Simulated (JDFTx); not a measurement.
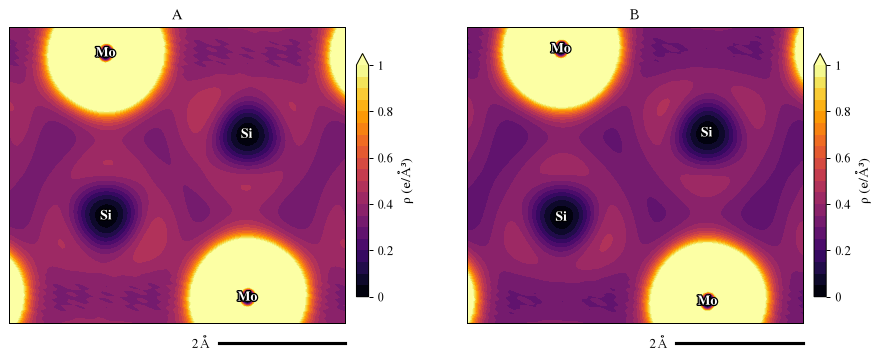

Si2Mo. The valence electron density of two cells that differ in size, on the (11̄0) plane of each (indices in the axes of the calculation cell), at one length scale and on one colour scale; one has 12.9 and the other 14.2 Å³ an atom.

Space group I4/mmm.

Level of theory: JDFTx 1.7.0 (patched build), Kohn-Sham DFT of a periodic cell, PBEsol, PseudoDojo-SR-PBEsol-0.4.1-standard.

Core electrons are replaced by pseudopotentials, and the valence fields are smoothed inside the atomic spheres.

The larger cell:

```
Mo Si
1.0
    -1.63138    1.63138    4.00759
     1.63138   -1.63138    4.00759
     1.63138    1.63138   -4.00759
Mo Si
1 2
Direct
  0.00000 0.00000 0.00000
  0.66700 0.66700 0.00000
  0.33300 0.33300 0.00000
```

The smaller cell: a = 4.474 Å, b = 4.474 Å, c = 4.474 Å, α = 138.68°, β = 138.68°, γ = 59.86°.

### Which is the denser cell? Describe the effect of the change.

Panel A is the smaller cell, by 9 % in volume. From the larger cell to the smaller, Si–Mo goes from 2.67 to 2.58 Å, and the density at its midpoint from 0.37 to 0.42 e/Å³; the pressure goes from −13 to 7 GPa.

Time and hardware: of two timed runs behind this (PBEsol equation of state; inputs of 3 atoms), the shorter took 15 min of wall time and the longer 17 min, on one thread of Arm Neoverse V1. Launch command: `jdftx -c 1 -i Si2Mo.in -o Si2Mo.out`. The hosts were shared, so the times are rough.
